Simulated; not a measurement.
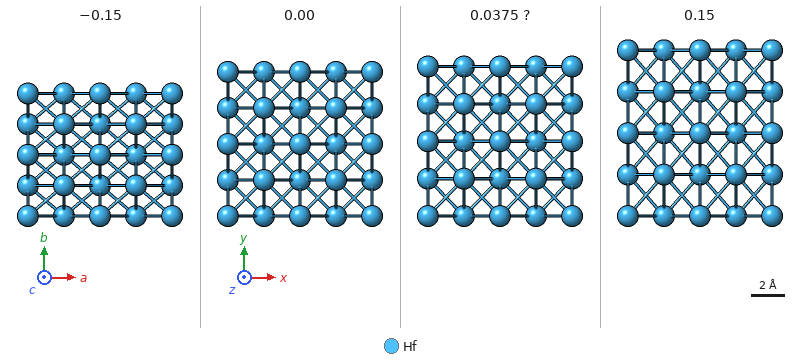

A scan of crystalline Hf (Fm-3m): the cell is strained along y alone, with the atoms kept at their fractional coordinates. x, y and z are the Cartesian axes of the input. A ball-and-stick model of the conventional cell (4 times the calculation's cell), repeated 2 × 2 × 2 with one cell outlined, seen along the c axis. Lengths and directions refer to the drawn axes.

These are results of DFT PBEsol, scalar-relativistic, plane waves, PAW, not measurements. Set-up: plane-wave cutoff 420 eV; k-point mesh 18 × 18 × 18; occupations gaussian; smearing width 0.15 eV; no spin polarisation. Energies (free energies at the smearing named) are counted from the cell as listed in its source, which wasn't relaxed.

| strain | energy change (meV/atom) |
| --- | --- |
| −0.1500 | 206.7 |
| −0.1125 | 108.5 |
| −0.0750 | 41.8 |
| −0.0375 | 6.2 |
| 0.0000 | 0.0 |
| 0.0375 | ? |
| 0.0750 | 64.6 |
| 0.1125 | 128.2 |
| 0.1312 | 166.6 |
| 0.1500 | 209.3 |

**Fill in the missing row.**

A straight line between the two neighbours gives 32.3 meV/atom. A cubic through the four nearest rows (−0.0375, 0.0000, 0.0750, 0.1125) gives, with Lagrange weights, (−0.1667)(6.2) + (0.6667)(0.0) + (0.6667)(64.6) + (−0.1667)(128.2) = 20.7 meV/atom. The calculation gives 20.7 meV/atom, so the cubic is right to the digits shown and the straight line 11.6 meV/atom too high, as the curve bends upwards here.

The whole profile:

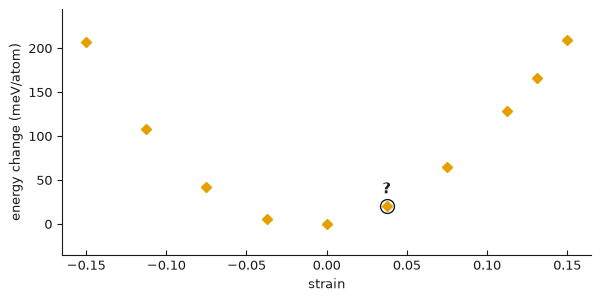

Time and hardware: 10 of the runs behind this (PBEsol single point) needed 2.9 to 11 s of wall time each (median 6.8 s), on one thread of Arm Neoverse V2. Launch command: `dft run input.yaml --threads 1 --pin off --max-ram 2560MiB --backend cpu --events-out ev --progress --plain --runs-dir out`. The hosts were shared with other jobs. The program was a development build.
